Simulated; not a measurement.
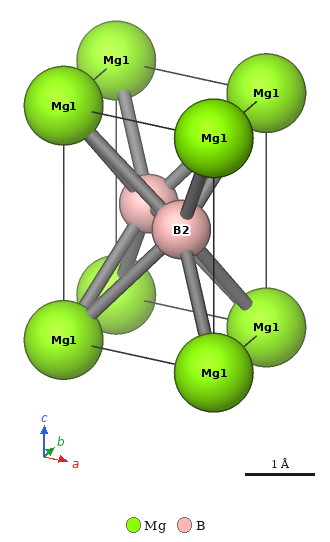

Figure 1. The structure as given in the input (ball-and-stick view of the cell of the calculation, seen slightly off an axis; atoms are numbered from 1 in the order of the input). Near neighbours in the crystal (not all of them lie inside the picture): Mg has 12 B at 2.51 Å; B has 3 B at 1.78 Å and 6 Mg at 2.51 Å.

## What a change does: geometry relaxation on MgB$_{2}$

System: MgB$_{2}$ (P6/mmm, 3 atoms in the cell).
Method of run 1: Kohn-Sham DFT of a periodic cell, HSE06, built-in PAW, no spin polarisation.

The structure derives from an entry of the Crystallography Open Database. Text and figures count atoms from 1; the logs count them from 0 in places.

### Input file, run 1
```yaml
crystal:
  lattice:
    - [3.085, 0.0, 0.0]
    - [-1.5425, 2.6716883707, 0.0]
    - [0.0, 0.0, 3.523]
  atoms:
    - { symbol: Mg, position: [0.0, 0.0, 0.0] }
    - { symbol: B, position: [0.6666666667, 0.3333333333, 0.5] }
    - { symbol: B, position: [0.3333333333, 0.6666666667, 0.5] }
hamiltonian:
  xc: hse06
  pseudopotentials: { kind: paw }
kpoints:
  mp_grid: { grid: [6, 6, 4] }
scf:
  occupations: { method: fermi_dirac, width: 0.05 }
output:
  forces: true
  stress: true
  eigenvalues: true
relax:
  f_tol: 0.01
  max_steps: 40
  cell: { stress_tol: 0.05 }
```

Hardware: 1 × NVIDIA H100 80GB HBM3, 2 threads of AMD EPYC (Zen 3), 1656 GiB of memory available, shared host.

### Output, shortened to warnings, some set-up lines, iterations and results (run 1)
```
Basis set: ecut = 420 eV, 563 PW (Γ), exchange–correlation on 48×48×48 points (8 copies of the dense FFT grid, shifted against one another)
Symmetry: 24 space group operations
k-points: 21 of 144
Initial density: superposition of atomic densities (neutral atoms: chi_scale 0, normalization atom), corrected by the library's trained network
[...]
SCF iter   1: F=—  HF=-2236.016240 eV  |F-HF|=—  |Δ(HF+E_count)|=         —  Δρ=2.32e-3  dr2=9.71e-4  ethr=1.77e-3  ⟨swp⟩=6.8  Hψ=1101  notcnv=0
SCF iter   2: F=—  HF=-2236.016266 eV  |F-HF|=—  |Δ(HF+E_count)|=   2.62e-5  Δρ=1.07e-3  dr2=1.68e-4  ethr=6.07e-6  ⟨swp⟩=4.2  Hψ=607  notcnv=0  defer=3
SCF iter   3: F=—  HF=-2236.016304 eV  |F-HF|=—  |Δ(HF+E_count)|=   3.74e-5  Δρ=1.96e-4  dr2=6.79e-6  ethr=4.32e-8  ⟨swp⟩=2.5  Hψ=862  notcnv=0
SCF iter   4: F=—  HF=-2236.016305 eV  |F-HF|=—  |Δ(HF+E_count)|=   9.54e-7  Δρ=1.29e-5  dr2=2.43e-8  ethr=4.24e-8  ⟨swp⟩=2.9  Hψ=452  notcnv=0
SCF iter   5: F=—  HF=-2236.016305 eV  |F-HF|=—  |Δ(HF+E_count)|=   4.64e-8  Δρ=2.50e-6  dr2=1.33e-9  ethr=1.52e-10  ⟨swp⟩=4.0  Hψ=671  notcnv=0
[... 90 lines ...]
SCF 17 converged in 5 iterations: F = -2236.509473 eV  dr2 = 1.28e-11
SCF iter   1: F=—  HF=-2236.509473 eV  |F-HF|=—  |Δ(HF+E_count)|=         —  Δρ=2.35e-7  dr2=4.77e-12  ethr=1.08e-11  ⟨swp⟩=11.0  Hψ=1059  notcnv=0
SCF iter   2: F=-2236.509473 eV  HF=-2236.509473 eV  |F-HF|=0.00e0  |Δ(HF+E_count)|=  1.82e-12  Δρ=8.11e-8  dr2=7.05e-13  ethr=1.00e-12  ⟨swp⟩=2.0  Hψ=424  notcnv=0
SCF 18 converged in 2 iterations: F = -2236.509473 eV  dr2 = 7.05e-13
relax step   6: F+E_penalty+E_count = -2236.50947284 eV  Δ(F+E_penalty+E_count) = +4.554e-4 eV  max|allowed force component| = 2.961e-16 eV/Å  Δτ_max = 0.0000 Å  P = -0.016 …
basis re-selected at this cell: Δ(F+E_penalty+E_count) = +4.554e-4 eV, ΔP = -0.017 GPa vs the last step (what re-selecting the basis moved, of the pressure what is left beyond the Pulay correction that the steps carried, after the strain that the cell walked since its last selection, with what the …
hybrid SCF converged: 2 outer / 7 inner (+0 warm-up), last move |dexx| = 2.50e-12 eV, tail = 4.25e-12 eV
Stability not checked: this state was not tested for a lower state beside it, because the functional holds exact exchange (a hybrid, or Hartree-Fock), whose exchange loop this test does not read (fock_operator; see scf.lower_state_search)
Free energy (F): -2236.509473 eV
Frozen-core exchange: fock
Harris-Foulkes:  -2236.509473 eV  (|F-HF|=0.00e0)
Internal energy: -2236.507151 eV  (E = F + TS)
E sigma→0 (E₀):  -2236.508312 eV
Entropy (-TS):   -0.002322 eV (-0.774 meV/atom)
Fermi energy:    9.556092 eV
--- Per-component energies (eV) ---
  E_band       = -329.302088
  E_kinetic    = 174.381520
  E_local      = -1509.720456  (includes V_loc(G=0)·N_el)
  E_nonlocal   = 116.851605
  E_hartree    = 538.638423
  E_xc         = -77.508644
  E_vxc        = -93.553080  (∫ρ·V_xc dr)
  E_exx        = -61.928741  (= α·E_x^exact, valence–valence)
  E_paw        = -403.872053  (= ΣΔE_a)
  E_vpaw       = 29.318982  (= ΣTr[D̂ρ^β])
  E_aug_tail   = -0.000008  (compensation charges beyond the density's cutoff)
  E_ewald      = -1013.288801
  E_core_change = -0.059994  (= ΣΔE_core)
  E_smearing   = -0.002322  (= −TS)
  E_closure    = -0.000000  (closes the sum)
  Σ components = -2236.509473   (vs F -2236.509473, Δ=4.55e-13)
--- Forces (eV/Å), atoms counted from 1 ---
  atom   1  Mg     0.00000000    -0.00000000     0.00000000
  atom   2  B     -0.00000000     0.00000000     0.00000000
  atom   3  B     -0.00000000    -0.00000000     0.00000000
  max |Σ_I F_I| component: 7.40e-17 eV/Å
--- Stress (GPa, compression-positive) ---
       -0.007949      -0.000000       0.000000
        0.000000      -0.007949       0.000000
        0.000000       0.000000      -0.031257
  P = ⅓ Tr σ = -0.0157 GPa (-0.157 kbar)
--- Relaxed structure (5 steps of the walk, 5 accepted, 1 SCFs on fresh bases) ---
[...]
```

Run 2 used a changed input.

### The two runs side by side

| quantity | run 1 | run 2 |
| --- | --- | --- |
| outcome | converged | converged |
| free energy per atom (eV) | −745.5032 | −745.5769 |
| energy per atom, smearing taken to zero (eV) | −745.5028 | −745.5765 |
| gap on the mesh (eV) | 0.00 | 0.00 |
| pressure (GPa) | −0.02 | −0.01 |
| volume per atom (Å³) | 9.44 | 9.43 |
| largest force (eV/Å) | 0.000 | 0.000 |
| irreducible k-points | 21 | 21 |
| wall time (shared host) | 44 s | 47 s |

What was changed in the input?

The change (lines with − go, lines with + come):
```diff
-  xc: hse06
+  xc: pbe0
```

The total energies belong to different methods, so their difference says nothing on which is more stable or more accurate. The functional changes from HSE06 to PBE0.

### Output, shortened to warnings, some set-up lines, iterations and results (run 2)
```
Basis set: ecut = 420 eV, 563 PW (Γ), exchange–correlation on 48×48×48 points (8 copies of the dense FFT grid, shifted against one another)
Symmetry: 24 space group operations
k-points: 21 of 144
Initial density: superposition of atomic densities (neutral atoms: chi_scale 0, normalization atom), corrected by the library's trained network
[...]
SCF iter   1: F=—  HF=-2236.016173 eV  |F-HF|=—  |Δ(HF+E_count)|=         —  Δρ=2.32e-3  dr2=9.68e-4  ethr=1.77e-3  ⟨swp⟩=6.8  Hψ=1101  notcnv=0
SCF iter   2: F=—  HF=-2236.016200 eV  |F-HF|=—  |Δ(HF+E_count)|=   2.73e-5  Δρ=1.07e-3  dr2=1.68e-4  ethr=6.05e-6  ⟨swp⟩=4.2  Hψ=607  notcnv=0  defer=3
SCF iter   3: F=—  HF=-2236.016237 eV  |F-HF|=—  |Δ(HF+E_count)|=   3.72e-5  Δρ=1.95e-4  dr2=6.75e-6  ethr=4.29e-8  ⟨swp⟩=2.5  Hψ=863  notcnv=0
SCF iter   4: F=—  HF=-2236.016238 eV  |F-HF|=—  |Δ(HF+E_count)|=   9.10e-7  Δρ=1.30e-5  dr2=2.47e-8  ethr=4.22e-8  ⟨swp⟩=3.0  Hψ=454  notcnv=0
SCF iter   5: F=—  HF=-2236.016238 eV  |F-HF|=—  |Δ(HF+E_count)|=   4.58e-8  Δρ=2.45e-6  dr2=1.29e-9  ethr=1.54e-10  ⟨swp⟩=4.0  Hψ=669  notcnv=0
[... 101 lines ...]
SCF 17 converged in 5 iterations: F = -2236.730582 eV  dr2 = 9.24e-12
SCF iter   1: F=—  HF=-2236.730582 eV  |F-HF|=—  |Δ(HF+E_count)|=         —  Δρ=2.67e-7  dr2=6.58e-12  ethr=2.44e-11  ⟨swp⟩=10.7  Hψ=1041  notcnv=0
SCF iter   2: F=-2236.730582 eV  HF=-2236.730582 eV  |F-HF|=0.00e0  |Δ(HF+E_count)|=  9.09e-13  Δρ=1.02e-7  dr2=1.29e-12  ethr=1.00e-12  ⟨swp⟩=2.1  Hψ=423  notcnv=0
SCF 18 converged in 2 iterations: F = -2236.730582 eV  dr2 = 1.29e-12
relax step   5: F+E_penalty+E_count = -2236.73058232 eV  Δ(F+E_penalty+E_count) = +4.627e-4 eV  max|allowed force component| = 4.009e-17 eV/Å  Δτ_max = 0.0000 Å  P = -0.007 …
basis re-selected at this cell: Δ(F+E_penalty+E_count) = +4.627e-4 eV, ΔP = -0.018 GPa vs the last step (what re-selecting the basis moved, of the pressure what is left beyond the Pulay correction that the steps carried, after the strain that the cell walked since its last selection, with what the …
hybrid SCF converged: 2 outer / 7 inner (+0 warm-up), last move |dexx| = 5.88e-12 eV, tail = 5.96e-12 eV
Stability not checked: this state was not tested for a lower state beside it, because the functional holds exact exchange (a hybrid, or Hartree-Fock), whose exchange loop this test does not read (fock_operator; see scf.lower_state_search)
Free energy (F): -2236.730582 eV
Frozen-core exchange: fock
Harris-Foulkes:  -2236.730582 eV  (|F-HF|=0.00e0)
Internal energy: -2236.728655 eV  (E = F + TS)
E sigma→0 (E₀):  -2236.729619 eV
Entropy (-TS):   -0.001927 eV (-0.642 meV/atom)
Fermi energy:    9.467047 eV
--- Per-component energies (eV) ---
  E_band       = -335.597641
  E_kinetic    = 174.413570
  E_local      = -1509.136966  (includes V_loc(G=0)·N_el)
  E_nonlocal   = 116.842229
  E_hartree    = 538.433472
  E_xc         = -73.581235
  E_vxc        = -89.774504  (∫ρ·V_xc dr)
  E_exx        = -68.524139  (= α·E_x^exact, valence–valence)
  E_paw        = -401.425503  (= ΣΔE_a)
  E_vpaw       = 32.239391  (= ΣTr[D̂ρ^β])
  E_aug_tail   = -0.000009  (compensation charges beyond the density's cutoff)
  E_ewald      = -1013.690039
  E_core_change = -0.060034  (= ΣΔE_core)
  E_smearing   = -0.001927  (= −TS)
  E_closure    = -0.000000  (closes the sum)
  Σ components = -2236.730582   (vs F -2236.730582, Δ=0.00e0)
--- Forces (eV/Å), atoms counted from 1 ---
  atom   1  Mg    -0.00000000     0.00000000     0.00000000
  atom   2  B     -0.00000000    -0.00000000     0.00000000
  atom   3  B     -0.00000000     0.00000000     0.00000000
  max |Σ_I F_I| component: 7.40e-17 eV/Å
--- Stress (GPa, compression-positive) ---
       -0.008154      -0.000000       0.000000
       -0.000000      -0.008154       0.000000
        0.000000       0.000000      -0.004622
  P = ⅓ Tr σ = -0.0070 GPa (-0.070 kbar)
--- Relaxed structure (4 steps of the walk, 4 accepted, 1 SCFs on fresh bases) ---
[...]
```
